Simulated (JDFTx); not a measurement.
## Energy of NbRu along an even scaling of the cell

System: NbRu (Pm-3m, 2 atoms in the cell).
Method: Kohn-Sham DFT of a periodic cell, PBEsol, PseudoDojo-SR-PBEsol-0.4.1-standard, no spin polarisation (JDFTx 1.7.0 (patched build)).

The 7 runs differ only in the geometry, by an even scaling of the cell at fixed fractional positions. The structure derives from an entry of the Crystallography Open Database.

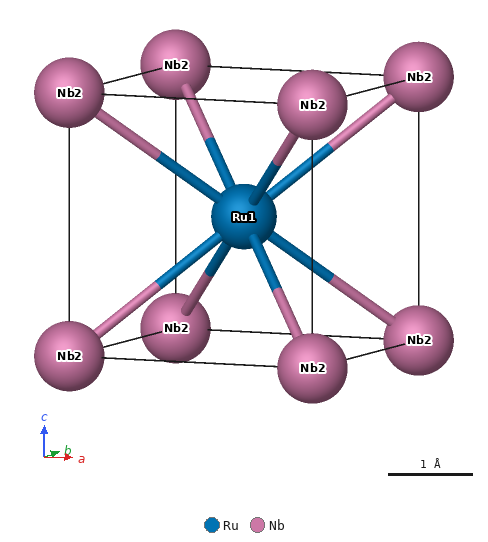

Figure 1. The structure of run 4 (ball-and-stick view of the cell of the calculation, seen slightly off an axis; atoms are numbered from 1 in the order of the input). An atom can appear more than once, as a periodic image.

**Input of run 4**
```
lattice \
    6.0168879808     0.0000000000     0.0000000000 \
    0.0000000000     6.0168879808     0.0000000000 \
    0.0000000000     0.0000000000     6.0168879808
coords-type Lattice
ion Ru     0.5000000000     0.5000000000     0.5000000000 1
ion Nb     0.0000000000     0.0000000000     0.0000000000 1

ion-species pseudo/Ru.upf
ion-species pseudo/Nb.upf
elec-cutoff 42 336
elec-ex-corr gga-PBEsol
kpoint-folding 8 8 8
elec-smearing Fermi 0.0018374661
elec-n-bands 21
electronic-SCF nIterations 100 energyDiffThreshold 1e-09
electronic-minimize nIterations 30 energyDiffThreshold 1e-7
forces-output-coords Cartesian

dump-name run.$VAR
dump End Ecomponents EigStats BandEigs Kpoints Forces Stress ElecDensity Dtot KEdensity
```

Command:
```bash
jdftx -c 1 -i NbRu.in -o NbRu.out
```

Lattice vectors (Å) and fractional positions of run 4:
```
   3.184000    0.000000    0.000000
   0.000000    3.184000    0.000000
   0.000000    0.000000    3.184000
Ru  0.500000  0.500000  0.500000
Nb  0.000000  0.000000  0.000000
```

Run 2 differs from it as follows:
```diff
-    6.0168879808     0.0000000000     0.0000000000 \
-    0.0000000000     6.0168879808     0.0000000000 \
-    0.0000000000     0.0000000000     6.0168879808
+    5.9355687153     0.0000000000     0.0000000000 \
+    0.0000000000     5.9355687153     0.0000000000 \
+    0.0000000000     0.0000000000     5.9355687153
```

**Results, with one run withheld**

| run | volume per atom (Å³) | free energy per atom, from the lowest run given (meV) | pressure (GPa) |
| --- | --- | --- | --- |
| 1 | 15.171 | 0.76 | 5.60 |
| 2 | 15.494 | ? | ? |
| 3 | 15.817 | 0.00 | −4.92 |
| 4 | 16.139 | 14.40 | −9.38 |
| 5 | 16.462 | 37.32 | −13.37 |
| 6 | 16.785 | 67.86 | −16.94 |
| 7 | 17.108 | 105.20 | −20.14 |

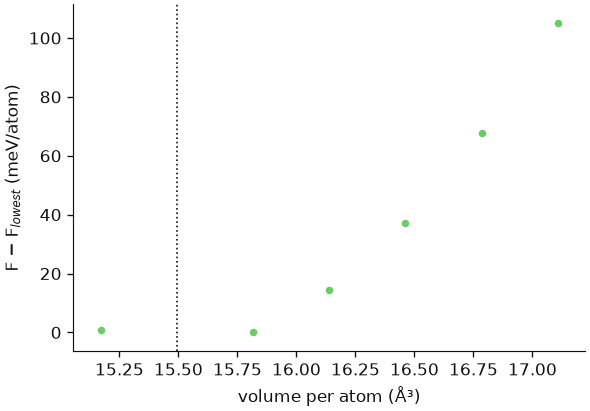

Figure 2. Free energy per atom of the runs given; the dotted line marks run 2.

What should run 2 give?

A cubic polynomial in V^(−2/3) (the Birch–Murnaghan form), fitted to the 6 runs given, misses them by at most 0.01 meV per atom. With x = V^(−2/3) − 0.15602 Å⁻², it reads F = 19.817 − 10194 x + 1.0433e+06 x² + 1.271e+06 x³ (meV per atom). At run 2 it gives −4.94 meV per atom, and the run itself gives −4.91. The slope of the fit gives a pressure −dF/dV of 0.09 GPa there, and the run prints 0.05 GPa. The fit has its minimum at 15.499 Å³ per atom, where V d²F/dV² gives 252 GPa: the bulk modulus at this level, since symmetry fixes the shape and the positions.

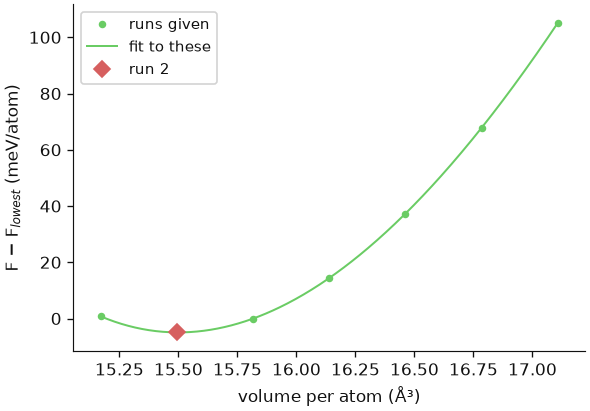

Figure 3. The fit and the withheld run.

**Some lines of the output (run 2)**
```
[...]
unit cell volume = 209.116
     Etot =     -152.7681360016632368
        F =     -152.7692502406817425
	HOMO-LUMO gap: +0.000726
	Optical gap  : +0.001306 at state 13 ( [ +0.000000 +0.375000 +0.500000 ] spin 0 )
```

Timing: 7 timed runs behind this (PBEsol equation of state; inputs of 2 atoms) took 43 to 50 s of wall time each (median 48 s), on one thread of Intel Xeon 6975P-C (Granite Rapids). The hosts were shared with other jobs.
